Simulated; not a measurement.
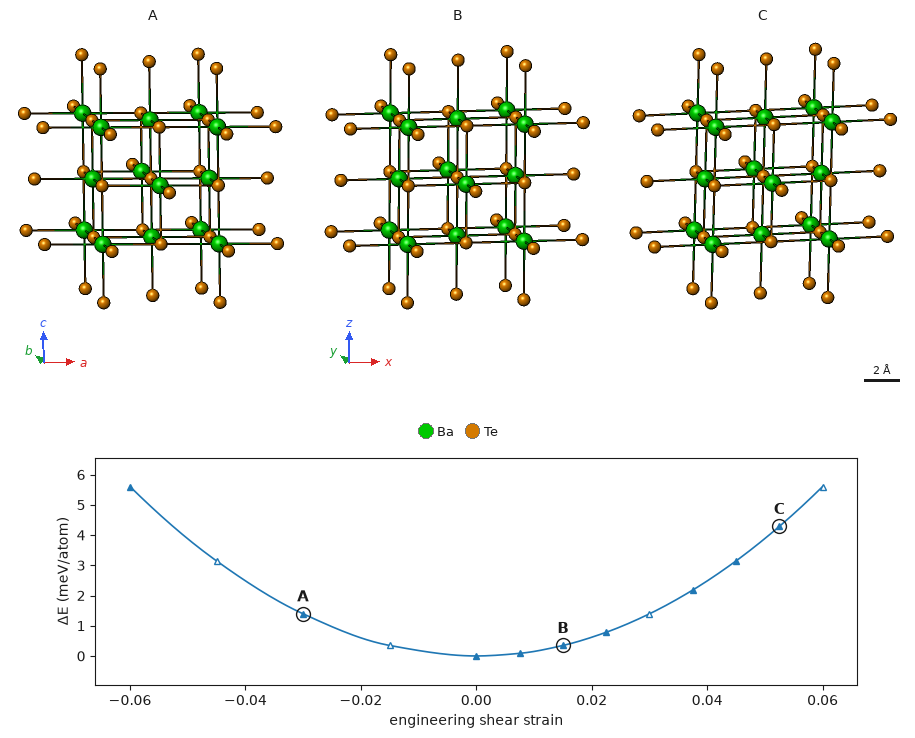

Energy scan for solid BaTe (Fm-3m), in which the cell is strained in shear in the xz plane, with the atoms kept at their fractional coordinates. x, y and z are the Cartesian axes of the input. The lettered frames are marked on the plot. Hollow markers are points alike by symmetry, not computed again. A ball-and-stick model of the conventional cell (4 times the calculation's cell), seen along the b axis, with a slight tilt. Lengths and directions refer to the drawn axes.

Method: DFT r2SCAN, scalar-relativistic, plane waves, PAW. Settings: plane-wave cutoff 500 eV; k-point mesh 8 × 8 × 8; occupations gaussian; smearing width 0.05 eV; no spin polarisation. Energies (free energies at the smearing named) are counted from the cell as listed in its source, which wasn't relaxed.

### What does the scan show?

The lowest computed point lies at the strain 0.00 (0.00 meV/atom). At the ends of the scan the energy is 5.60 meV/atom (−0.06) and 5.60 meV/atom (0.06). The unrelaxed reference is under a pressure of 4.0 GPa. The distortion takes the space group from Fm-3m to Immm. At the strain −0.06 the cell of the drawing goes a 6.820 → 6.823 Å, c 6.820 → 6.823 Å, β 90.0° → 93.4°.

Time and hardware: 8 of the runs behind this (r2SCAN single point; inputs of 2 atoms) needed 1.9 to 5.7 s of wall time each (median 5.4 s), on one thread (processor not recorded). The program was a development build.
